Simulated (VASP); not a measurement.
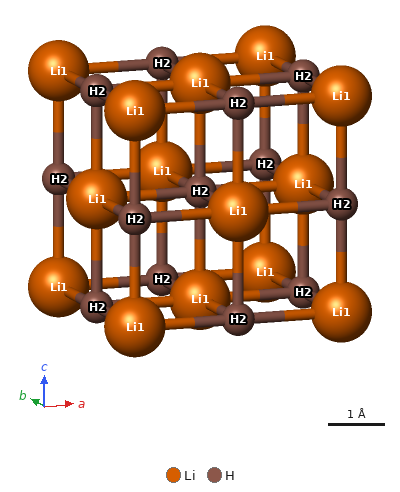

Figure 1. The structure (ball-and-stick view of the cell 4 times as large as that of the calculation, set on its symmetry axes, seen at an oblique angle; atoms are numbered from 1 in the order of the input).

## Run report: LiH, optical-spectrum calculation (part 1 of 3)

System: LiH (Fm-3m, 2 atoms in the cell).
Method: Kohn-Sham DFT of a periodic cell, PBE, VASP PAW PBE potentials, recommended, no spin polarisation (VASP 6.6.1).

The structure derives from an entry of the Crystallography Open Database.

## OSZICAR
```
N       E                     dE             d eps       ncg     rms          rms(c)
DAV:   1     0.751270534753E+01    0.75127E+01   -0.11088E+03  4896   0.111E+02
DAV:   2    -0.616883541562E+01   -0.13682E+02   -0.13270E+02  6432   0.349E+01
DAV:   3    -0.636989053514E+01   -0.20106E+00   -0.20054E+00  6002   0.376E+00
DAV:   4    -0.636998639063E+01   -0.95855E-04   -0.95850E-04  5764   0.819E-02
DAV:   5    -0.636998641500E+01   -0.24370E-07   -0.24376E-07  5956   0.127E-03    0.289E+00
DAV:   6    -0.618660348407E+01    0.18338E+00   -0.12854E-01  6114   0.317E-01    0.145E+00
DAV:   7    -0.612438758048E+01    0.62216E-01   -0.15185E-01  6386   0.378E-01    0.219E-01
DAV:   8    -0.612583929101E+01   -0.14517E-02   -0.12921E-03  5922   0.659E-02    0.321E-02
DAV:   9    -0.612580390877E+01    0.35382E-04   -0.67056E-05  6272   0.116E-02    0.463E-03
DAV:  10    -0.612579512600E+01    0.87828E-05   -0.16341E-06  5868   0.285E-03    0.102E-03
DAV:  11    -0.612579422152E+01    0.90448E-06   -0.82703E-08  3906   0.685E-04
   1 F= -.61257942E+01 E0= -.61257942E+01  d E =-.250705E-17
 imaginary and real dielectric function
```

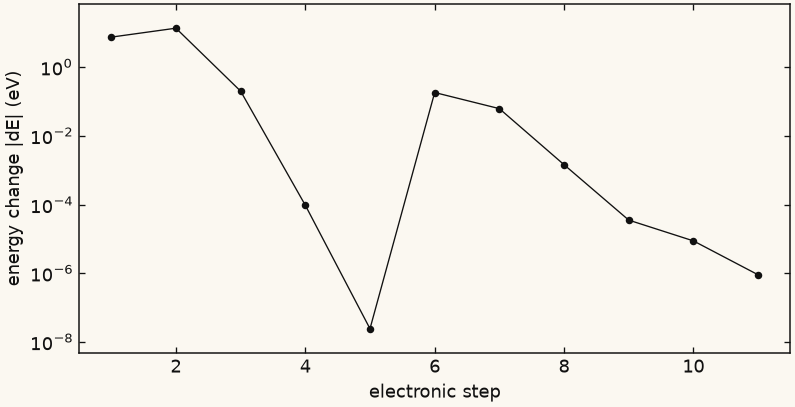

Figure 2. Convergence of the self-consistent field: energy change |dE| against the electronic step. It takes 11 electronic steps. The density is held fixed in the first few steps, and dE rises again when its update begins.

## Parts of OUTCAR
```
PREC = Accurate
   ENCUT = 520
   EDIFF = 1E-6
   ISMEAR = 0
   LREAL = F
   LASPH = T
   NELM = 80
   ISIF = 2
   GGA = PE

 ion  position               nearest neighbor table
   1  0.000  0.000  0.000-
   2  0.500  0.500  0.500-

  LATTYP: Found a face centered cubic cell.
 ALAT       =     3.9720493480

  Lattice vectors:

 A1 = (   0.0000000000,   1.9860246740,   1.9860246740)
 A2 = (   1.9860246740,   0.0000000000,   1.9860246740)
 A3 = (   1.9860246740,   1.9860246740,   0.0000000000)

Analysis of symmetry for initial positions (statically):
=====================================================================
 Subroutine PRICEL returns:
 Original cell was already a primitive cell.

 Routine SETGRP: Setting up the symmetry group for a
 face centered cubic supercell.

 Subroutine GETGRP returns: Found 48 space group operations
 (whereof 48 operations were pure point group operations)
 out of a pool of 48 trial point group operations.

The static configuration has the point symmetry O_h .

Analysis of symmetry for dynamics (positions and initial velocities):
=====================================================================
 Subroutine PRICEL returns:
 Original cell was already a primitive cell.

 Routine SETGRP: Setting up the symmetry group for a
 face centered cubic supercell.

 Subroutine GETGRP returns: Found 48 space group operations
 (whereof 48 operations were pure point group operations)
 out of a pool of 48 trial point group operations.

The dynamic configuration has the point symmetry O_h .

 Subroutine INISYM returns: Found 48 space group operations
 (whereof 48 operations are pure point group operations),
 and found     1 'primitive' translations

----------------------------------------------------------------------------------------

                                     Primitive cell

  volume of cell :      15.6669

  direct lattice vectors                    reciprocal lattice vectors
     0.000000000  1.986024674  1.986024674    -0.251759209  0.251759209  0.251759209
     1.986024674  0.000000000  1.986024674     0.251759209 -0.251759209  0.251759209
     1.986024674  1.986024674  0.000000000     0.251759209  0.251759209 -0.251759209

  length of vectors
     2.808663029  2.808663029  2.808663029     0.436059740  0.436059740  0.436059740

  position of ions in fractional coordinates (direct lattice)
     0.000000000  0.000000000  0.000000000
     0.500000000  0.500000000  0.500000000

  ion indices of the primitive-cell ions
   primitive index   ion index
                 1           1
                 2           2

----------------------------------------------------------------------------------------

 KPOINTS: Automatic mesh

Automatic generation of k-mesh.
 Grid dimensions read from file:
 generate k-points for:   12   12   12

 Generating k-lattice:

  Cartesian coordinates                     Fractional coordinates (reciprocal lattice)
    -0.020979934  0.020979934  0.020979934     0.083333333  0.000000000  0.000000000
     0.020979934 -0.020979934  0.020979934     0.000000000  0.083333333  0.000000000
     0.020979934  0.020979934 -0.020979934     0.000000000  0.000000000  0.083333333

  Length of vectors
     0.036338312  0.036338312  0.036338312

  Shift w.r.t. Gamma in fractional coordinates (k-lattice)
     0.000000000  0.000000000  0.000000000

 Subroutine IBZKPT returns following result:
 ===========================================

 Found     72 irreducible k-points:

 Following reciprocal coordinates:
            Coordinates               Weight
  0.000000  0.000000  0.000000      1.000000
  0.083333  0.000000  0.000000      8.000000
  0.166667  0.000000  0.000000      8.000000
  0.250000  0.000000  0.000000      8.000000
  0.333333  0.000000  0.000000      8.000000
  0.416667  0.000000  0.000000      8.000000
  0.500000  0.000000  0.000000      4.000000
  0.083333  0.083333  0.000000      6.000000
  0.166667  0.083333  0.000000     24.000000
  0.250000  0.083333  0.000000     24.000000
  0.333333  0.083333  0.000000     24.000000
  0.416667  0.083333  0.000000     24.000000
  0.500000  0.083333  0.000000     24.000000
 -0.416667  0.083333  0.000000     24.000000
 -0.333333  0.083333  0.000000     24.000000
 -0.250000  0.083333  0.000000     24.000000
 -0.166667  0.083333  0.000000     24.000000
 -0.083333  0.083333  0.000000     12.000000
  0.166667  0.166667  0.000000      6.000000
  0.250000  0.166667  0.000000     24.000000
  0.333333  0.166667  0.000000     24.000000
  0.416667  0.166667  0.000000     24.000000
  0.500000  0.166667  0.000000     24.000000
 -0.416667  0.166667  0.000000     24.000000
 [... further k-points ...]
   k-points           NKPTS =     72   k-points in BZ     NKDIM =     72   number of bands    NBANDS=     34
   number of dos      NEDOS =   2000   number of ions     NIONS =      2
   total plane-waves  NPLWV =  13824
   dimension x,y,z NGX =    24 NGY =   24 NGZ =   24
   dimension x,y,z NGXF=    48 NGYF=   48 NGZF=   48
   ions per type =               1   1
   NGX,Y,Z   is equivalent  to a cutoff of  14.21, 14.21, 14.21 a.u.
   NGXF,Y,Z  is equivalent  to a cutoff of  28.41, 28.41, 28.41 a.u.
 SYSTEM =  unknown system
   PREC   = accura    normal or accurate (medium, high low for compatibility)
   ISTART =      0    job   : 0-new  1-cont  2-samecut
   ICHARG =      2    charge: 1-file 2-atom 10-const
   ISPIN  =      1    spin polarized calculation?
   LNONCOLLINEAR =      F non collinear calculations
   LSORBIT =      F    spin-orbit coupling
   LASPH  =      T    aspherical Exc in radial PAW
   ENCUT  =  520.0 eV  38.22 Ry    6.18 a.u.   5.22  5.22  5.22*2*pi/ulx,y,z
   NELM   =     80;   NELMIN=  2; NELMDL= -5     # of ELM steps
   EDIFF  = 0.1E-05   stopping-criterion for ELM
   LREAL  =      F    real-space projection
   EDIFFG = 0.1E-04   stopping-criterion for IOM
   NSW    =      0    number of steps for IOM
   IBRION =     -1    ionic relax: 0-MD 1-quasi-New 2-CG
   NFREE  =      0    steps in history (QN), initial steepest desc. (CG)
   ISIF   =      2    stress and relaxation
   ISYM   =      2    0-nonsym 1-usesym 2-fastsym
   POTIM  = 0.5000    time-step for ionic-motion
   TEBEG  =    0.0;   TEEND  =   0.0 temperature during run
   PSTRESS=    0.0 pullay stress
   NELECT =       4.0000    total number of electrons
   NUPDOWN=      -1.0000    fix difference up-down
   EMIN   =  10.00;   EMAX   =-10.00  energy-range for DOS
   EFERMI =   0.00;   METHOD = LEGACY
   ISMEAR =     0;   SIGMA  =   0.03  broadening in eV -4-tet -1-fermi 0-gaus
   EFERMI_NEDOS =   21; number of points for ismear=-14 and -15
   IALGO  =     38    algorithm
   IMIX   =      4    mixing-type and parameters
     AMIX     =   0.40;   BMIX     =  1.00
     AMIX_MAG =   1.60;   BMIX_MAG =  1.00
  volume/ion in A,a.u.               =       7.83        52.86
  Fermi-wavevector in a.u.,A,eV,Ry     =   1.038565  1.962603 14.675468  1.078616
  Thomas-Fermi vector in A             =   2.173055
   LORBIT       =      0    0 simple, 1 ext, 2 COOP (PROOUT), +10 PAW based schemes
   GGA     = PE    functional components
   LHFCALC =     F    Hartree Fock is set to
   AEXX    =    0.0000 exact exchange contribution
   IVDW    =     0    specifies the selected vdW correction
   LEPSILON=     F    determine dielectric tensor
   LRPA    =     F    only Hartree local field effects (RPA)
 non-spin polarized calculation
 Gauss-broadening in eV      SIGMA  =   0.03
  energy-cutoff  :      520.00
  volume of cell :       15.67
 maximum number of plane-waves:       444
 NGX is ok and might be reduce to    24
   NGX = 11   NGY = 11   NGZ = 11

 number of electron       3.9999998 magnetization

 Free energy of the ion-electron system (eV)
  ---------------------------------------------------
  ext. energy  EPLUGINS =         0.00000000
  ---------------------------------------------------
  free energy    TOTEN  =        -6.12579422 eV

  energy without entropy =       -6.12579422  energy(sigma->0) =       -6.12579422

 E-fermi :   0.3857     XC(G=0):  -8.6003     alpha+bet :-11.3099

 val. band max:        0.2211593158   @ k =   0.5000   0.5000   0.0000
 cond. band min:       3.1797468493   @ k =   0.5000   0.5000   0.0000
 fundamental gap:      2.9585875335
 Fermi energy:         0.3857289205

 k-point     1 :       0.0000    0.0000    0.0000
  band No.  band energies     occupation
      1     -44.0453      2.00000
      2      -5.3168      2.00000
      3      16.6710      0.00000
      4      18.3946      0.00000
      5      18.3946      0.00000
      6      18.3946      0.00000
      7      23.1610      0.00000
      8      23.1610      0.00000
      9      23.1610      0.00000
     10      24.6841      0.00000
     11      29.4081      0.00000
     12      29.4081      0.00000
     13      29.4082      0.00000
     14      31.6506      0.00000

 k-point     2 :       0.0833    0.0000    0.0000
  band No.  band energies     occupation
      1     -44.0419      2.00000
      2      -5.1928      2.00000
      3      15.5789      0.00000
      4      17.6356      0.00000
      5      18.1008      0.00000
      6      18.1008      0.00000
      7      22.5694      0.00000
      8      23.7857      0.00000
      9      23.7857      0.00000
     10      27.3525      0.00000
     11      27.4821      0.00000
     12      27.4821      0.00000
     13      30.1588      0.00000
     14      34.0248      0.00000

 k-point     3 :       0.1667    0.0000    0.0000
  band No.  band energies     occupation
      1     -44.0325      2.00000
      2      -4.8264      2.00000
      3      12.9275      0.00000
      4      16.5421      0.00000
      5      17.5520      0.00000
      6      17.5520      0.00000
      7      23.0633      0.00000
      8      24.4449      0.00000
      9      24.4449      0.00000
     10      26.1056      0.00000
     11      26.1056      0.00000
     12      30.6593      0.00000
     13      32.9700      0.00000
     14      37.6242      0.00000

 k-point     4 :       0.2500    0.0000    0.0000
  band No.  band energies     occupation
      1     -44.0197      2.00000
      2      -4.2424      2.00000
      3      10.0974      0.00000
      4      15.5590      0.00000
      5      17.1164      0.00000
      6      17.1164      0.00000
      7      22.7191      0.00000
      8      22.7191      0.00000
      9      24.1958      0.00000
     10      28.1047      0.00000
     11      28.1047      0.00000
     12      32.9147      0.00000
     13      37.8238      0.00000
     14      41.6520      0.00000

 k-point     5 :       0.3333    0.0000    0.0000
  band No.  band energies     occupation
      1     -44.0068      2.00000
      2      -3.5098      2.00000
      3       7.6476      0.00000
      4      14.7825      0.00000
      5      16.9146      0.00000
      6      16.9146      0.00000
      7      21.1172      0.00000
      8      21.1172      0.00000
      9      25.6797      0.00000
     10      30.8968      0.00000
     11      30.8968      0.00000
     12      34.2614      0.00000
     13      41.8519      0.00000
     14      44.0252      0.00000

 [... the levels of 18 k-points are left out ...]

 k-point    24 :      -0.4167    0.1667    0.0000
  band No.  band energies     occupation
      1     -43.9892      2.00000
      2      -1.9696      2.00000
      3       5.3921      0.00000
      4      10.5521      0.00000
      5      14.8892      0.00000
      6      16.2650      0.00000
      7      22.9473      0.00000
      8      24.8141      0.00000
      9      28.2600      0.00000
     10      30.4144      0.00000
     11      33.2626      0.00000
     12      37.3705      0.00000
     13      42.7532      0.00000
     14      43.9646      0.00000

 [... further k-points ...]

 [bands above 14 left out]

------------------------ aborting loop because EDIFF is reached ----------------------------------------

  FORCE on cell =-STRESS in cart. coord.  units (eV):
  Direction    XX          YY          ZZ          XY          YZ          ZX
  --------------------------------------------------------------------------------------
  -------------------------------------------------------------------------------------
  Total        0.0717460      0.0717460      0.0717460     -0.0000000      0.0000000     -0.0000000
  in kB        7.3371026      7.3371026      7.3371026     -0.0000000      0.0000000     -0.0000000
  external PRESSURE =       7.3371026 kB  Pullay stress =       0.0000000 kB

 VOLUME and BASIS-vectors are now :
 -----------------------------------------------------------------------------
  energy-cutoff  :      520.00
  volume of cell :       15.67
      direct lattice vectors                 reciprocal lattice vectors
     0.000000000  1.986024674  1.986024674    -0.251759209  0.251759209  0.251759209
     1.986024674  0.000000000  1.986024674     0.251759209 -0.251759209  0.251759209
     1.986024674  1.986024674  0.000000000     0.251759209  0.251759209 -0.251759209

 POSITION                                       TOTAL-FORCE (eV/Angst)
 -----------------------------------------------------------------------------------
      0.00000      0.00000      0.00000        -0.000000      0.000000     -0.000000
      1.98602      1.98602      1.98602         0.000000     -0.000000      0.000000
 -----------------------------------------------------------------------------------
    total drift:                                0.000000     -0.000000     -0.000000

  FREE ENERGIE OF THE ION-ELECTRON SYSTEM (eV)
  ---------------------------------------------------
  free  energy   TOTEN  =        -6.1257942215 eV

  energy  without entropy=       -6.1257942215  energy(sigma->0) =       -6.12579422

 electrical conductivity sigma (Mega S m-1) (frequency dependency in vasprun.xml)
  --------------------------------------------------------------------------------------
       0.000      -0.000       0.000
      -0.000       0.000       0.000
       0.000       0.000       0.000
```

The VASP run behind this (2 atoms in its input) took 16 s of wall time on one MPI rank of Intel Xeon Platinum 8488C (Sapphire Rapids). Command: `mpirun -np 1 vasp_std > vasp.out`. The host was shared with other jobs, which can slow a run.
